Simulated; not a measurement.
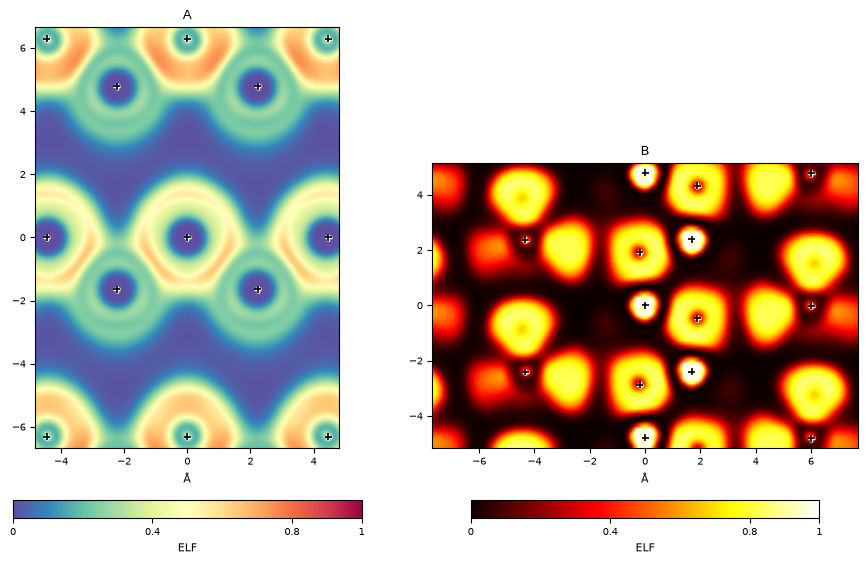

The electron localisation function of 2 systems, each on a plane through atoms (crosses mark nuclei in the plane).

Theory: DFT PBEsol, scalar-relativistic, plane waves, PAW.

System 1: Li₂Si₂O₅, the (100) plane of the conventional cell. Space group Ccc2.

System 2: In₂SbAs, the (010) plane of the conventional cell. Space group Ima2; a generated structure, not necessarily the stable one.

```
CELL_PARAMETERS angstrom
6.30518 6.30518 0.00000
-6.30830 6.30830 0.00000
0.00000 0.00000 12.60998
ATOMIC_POSITIONS crystal
In 0.25000 0.01018 0.24498
In 0.75000 0.51018 0.74498
In 0.75000 0.98982 0.24498
In 0.25000 0.48982 0.74498
In 0.49174 0.24051 0.00004
In 0.99174 0.74051 0.50004
In 0.00826 0.24051 0.00004
In 0.50826 0.74051 0.50004
In 0.50826 0.75949 0.00004
In 0.00826 0.25949 0.50004
In 0.99174 0.75949 0.00004
In 0.49174 0.25949 0.50004
In 0.25000 0.49323 0.25468
In 0.75000 0.99323 0.75468
In 0.75000 0.50677 0.25468
In 0.25000 0.00677 0.75468
Sb 0.50000 0.00000 0.37563
Sb 0.00000 0.50000 0.87563
Sb 0.00000 0.00000 0.37563
Sb 0.50000 0.50000 0.87563
Sb 0.75000 0.24998 0.12507
Sb 0.25000 0.74998 0.62507
As 0.25000 0.25214 0.12474
As 0.75000 0.75214 0.62474
As 0.75000 0.74786 0.12474
As 0.25000 0.24786 0.62474
Sb 0.75000 0.25002 0.62507
Sb 0.25000 0.75002 0.12507
As 0.50000 0.50000 0.37482
As 0.00000 0.00000 0.87482
As 0.50000 0.00000 0.87482
As 0.00000 0.50000 0.37482
```

Question: Which map belongs to which system?

Answer: Panel A is system 2, In₂SbAs: the plane holds In, Sb and As. In–Sb (2.77 Å): the ELF peaks at about 0.65 between the atoms. Panel B is system 1, Li₂Si₂O₅: the plane holds Li, Si and O. Li–O (1.94 Å): the ELF peaks at about 0.85 in the valence shell of O, 0.7 Å from its nucleus, and falls to about 0 next to Li: a closed-shell, largely ionic contact.

Timing: of two timed runs behind this (inputs of 16 to 18 atoms), the shorter took 60 s of wall time and the longer 75 s, on 4 to 8 threads of Arm Neoverse V1 or Intel Xeon 6975P-C (Granite Rapids). Among them: PBEsol cell relaxation, 75 s on 8 threads. Launch command of the longer: `dft run input.yaml --threads 8 --pin off --max-ram 22528MiB --backend cpu --events-out ev --progress --plain --runs-dir out`. The hosts were shared with other jobs. The program was a development build.
